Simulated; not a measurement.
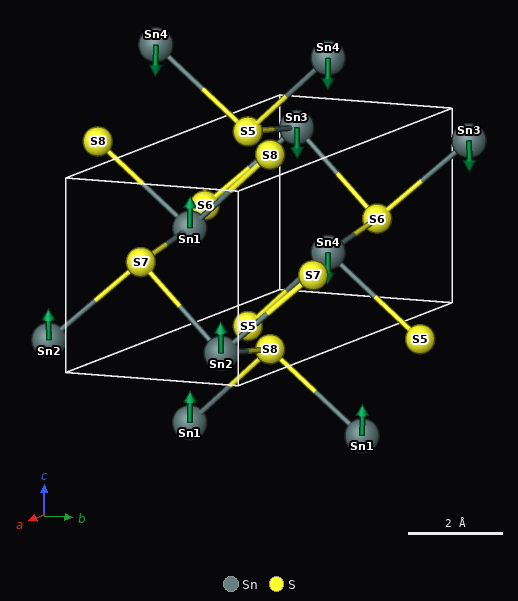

A relaxation of solid SnS (set up in Pnma). The starting structure is drawn; green arrows show the displacements (the part carried along by the change of the cell is left out), magnified 5 times.

The picture is a ball-and-stick view of the cell of the calculation, seen slightly off an axis.

Computed with DFT PBE, scalar-relativistic, plane waves, PAW. Settings: plane-wave cutoff 420 eV; k-point mesh 4 × 8 × 6; occupations gaussian; smearing width 0.02 eV; no spin polarisation; cell and atoms relaxed; force threshold 0.01 eV/Å; at most 80 steps.

> Which element moves most?

Tin: up to 0.14 Å, against 0.01 Å for sulfur.

> What happened in the run?

After 6 accepted moves (7 points after the start) the energy has fallen by 7.4 meV per atom. Largest force component: 0.1 eV/Å at the start, 0.0037 eV/Å at the end. The pressure goes from 1.45 to 0.00 GPa. At 1 point the geometry stayed and the basis and grid were re-selected for the new cell (energy shift of 0.3 meV per atom at most each time). The largest moves relative to the cell, 0.14 Å, are those of Sn1, Sn2, Sn3 and Sn4. Sn1 goes along +c. By element the largest moves are Sn 0.14 Å, S 0.01 Å. The drawn cell changes as follows: a 11.320 → 11.447 Å (+1.1 %), b 4.050 → 4.025 Å (−0.6 %), c 4.242 → 4.447 Å (+4.8 %); the volume changes by +5.4 %. Near-neighbour distances that change, for instance: Sn1–S7 2.609 → 2.657 Å, Sn1–S8 2.723 → 2.686 Å. Bond angles that change, for instance: Sn3–S5–Sn4 101.3° → 103.6°. The space group stays Pnma (No. 62). The run took 6.5 min on 1 thread of Arm Neoverse V1, on a shared host, peak memory 0.69 GiB.

Limits of the set-up: without a dispersion correction the spacing of layers or molecules that only dispersion holds together is unreliable.
